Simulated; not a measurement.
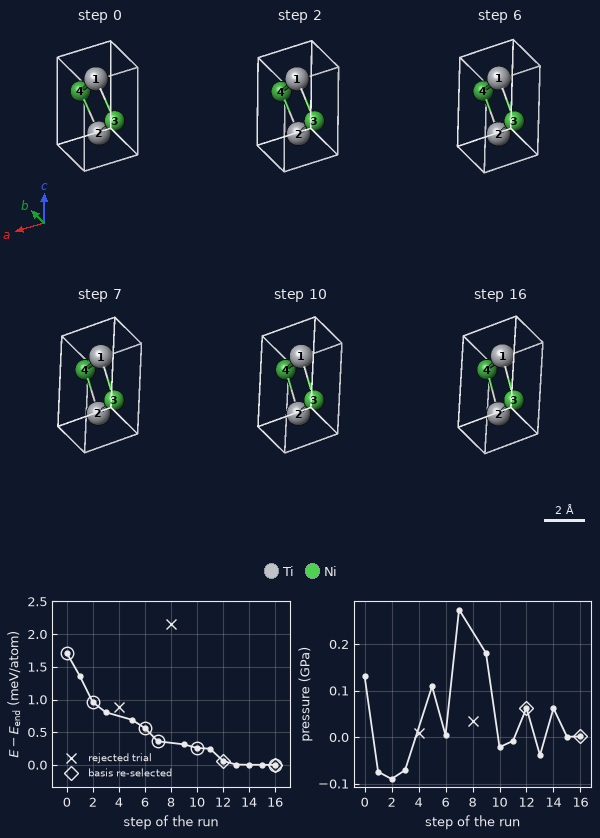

Frames of a relaxation of crystalline TiNi (built on the database_11 type), marked on the history of the run. The picture is a ball-and-stick view of the cell of the calculation, seen from a free direction.

Case: structure reported for this formula (P2_1/m, No. 11).

All numbers below come from an electronic-structure code, DFT PBE, scalar-relativistic, plane waves, PAW. Settings: plane-wave cutoff 420 eV; k-point mesh 16 × 12 × 10; occupations gaussian; smearing width 0.1 eV; no spin polarisation; cell and atoms relaxed; force threshold 0.01 eV/Å; at most 80 steps.

### What happens along the run?

The largest moves relative to the cell, 0.13 Å, are those of Ti1 and Ti2. Ti1 goes along −a. Largest moves by element: Ti 0.13 Å, Ni 0.09 Å. Cell: a 2.921 → 2.933 Å (+0.4 %), b 4.044 → 4.012 Å (−0.8 %), c 4.746 → 4.929 Å (+3.9 %), β 100.3° → 107.3°. Volume +0.4 %. Near-neighbour distances that change, for instance: Ti1–Ti2 3.477 → 3.199 Å, Ti1–Ti2 (another image) 3.012 → 3.201 Å, Ti1–Ni3 2.542 → 2.600 Å, Ti1–Ni3 (another image) 2.607 → 2.559 Å. The space group (tolerance 0.01 Å) goes from P2_1/m (No. 11) to Cmcm (No. 63). After 12 accepted moves (16 points after the start) the energy has fallen by 1.7 meV per atom. Largest force component: 0.037 eV/Å at the start, 0.0016 eV/Å at the end. The pressure goes from 0.13 to 0.00 GPa. The line search rejected the trial steps at points 4, 8 of the run, counted from 0. At 2 points the geometry stayed and the basis and grid were re-selected for the new cell (energy shift of 0.2 meV per atom at most each time). The run took 16 min on 1 thread of Arm Neoverse V2, with other jobs on the host, peak memory 1 GiB. Energy changes below include the shifts from bases selected anew. From step 0 to 2: Ti atoms move most (0.03 Å), volume +0.3 %, energy −0.8 meV per atom. From step 2 to 6: Ti atoms move most (0.03 Å), energy −0.4 meV per atom. From step 6 to 7: Ti atoms move most (0.04 Å), volume −0.2 %, energy −0.2 meV per atom. From step 7 to 10: volume +0.2 %, energy −0.1 meV per atom. From step 10 to 16: Ti atoms move most (0.02 Å), energy −0.3 meV per atom.

```json
{"step": "0", "E − E(0), meV/atom": "0.00", "largest force component, eV/Å": "0.0370", "pressure, GPa": "0.13", "volume, Å³/atom": "13.790", "note": ""}
{"step": "1", "E − E(0), meV/atom": "-0.35", "largest force component, eV/Å": "0.0347", "pressure, GPa": "-0.07", "volume, Å³/atom": "13.820", "note": ""}
{"step": "2", "E − E(0), meV/atom": "-0.75", "largest force component, eV/Å": "0.0184", "pressure, GPa": "-0.09", "volume, Å³/atom": "13.830", "note": ""}
{"step": "3", "E − E(0), meV/atom": "-0.91", "largest force component, eV/Å": "0.0104", "pressure, GPa": "-0.07", "volume, Å³/atom": "13.836", "note": ""}
{"step": "4", "E − E(0), meV/atom": "-0.82", "largest force component, eV/Å": "0.0698", "pressure, GPa": "0.01", "volume, Å³/atom": "13.824", "note": "rejected"}
{"step": "5", "E − E(0), meV/atom": "-1.02", "largest force component, eV/Å": "0.0062", "pressure, GPa": "0.11", "volume, Å³/atom": "13.822", "note": ""}
{"step": "6", "E − E(0), meV/atom": "-1.15", "largest force component, eV/Å": "0.0099", "pressure, GPa": "0.00", "volume, Å³/atom": "13.838", "note": ""}
{"step": "7", "E − E(0), meV/atom": "-1.35", "largest force component, eV/Å": "0.0181", "pressure, GPa": "0.27", "volume, Å³/atom": "13.815", "note": ""}
{"step": "8", "E − E(0), meV/atom": "0.45", "largest force component, eV/Å": "0.0724", "pressure, GPa": "0.03", "volume, Å³/atom": "13.807", "note": "rejected"}
{"step": "9", "E − E(0), meV/atom": "-1.40", "largest force component, eV/Å": "0.0118", "pressure, GPa": "0.18", "volume, Å³/atom": "13.820", "note": ""}
{"step": "10", "E − E(0), meV/atom": "-1.45", "largest force component, eV/Å": "0.0016", "pressure, GPa": "-0.02", "volume, Å³/atom": "13.839", "note": ""}
{"step": "11", "E − E(0), meV/atom": "-1.46", "largest force component, eV/Å": "0.0047", "pressure, GPa": "-0.01", "volume, Å³/atom": "13.835", "note": ""}
{"step": "12", "E − E(0), meV/atom": "-1.65", "largest force component, eV/Å": "0.0046", "pressure, GPa": "0.06", "volume, Å³/atom": "13.835", "note": "same geometry, new basis"}
{"step": "13", "E − E(0), meV/atom": "-1.71", "largest force component, eV/Å": "0.0061", "pressure, GPa": "-0.04", "volume, Å³/atom": "13.844", "note": ""}
{"step": "14", "E − E(0), meV/atom": "-1.71", "largest force component, eV/Å": "0.0071", "pressure, GPa": "0.06", "volume, Å³/atom": "13.837", "note": ""}
{"step": "15", "E − E(0), meV/atom": "-1.71", "largest force component, eV/Å": "0.0016", "pressure, GPa": "0.00", "volume, Å³/atom": "13.842", "note": ""}
{"step": "16", "E − E(0), meV/atom": "-1.71", "largest force component, eV/Å": "0.0016", "pressure, GPa": "0.00", "volume, Å³/atom": "13.842", "note": "same geometry, new basis"}
```
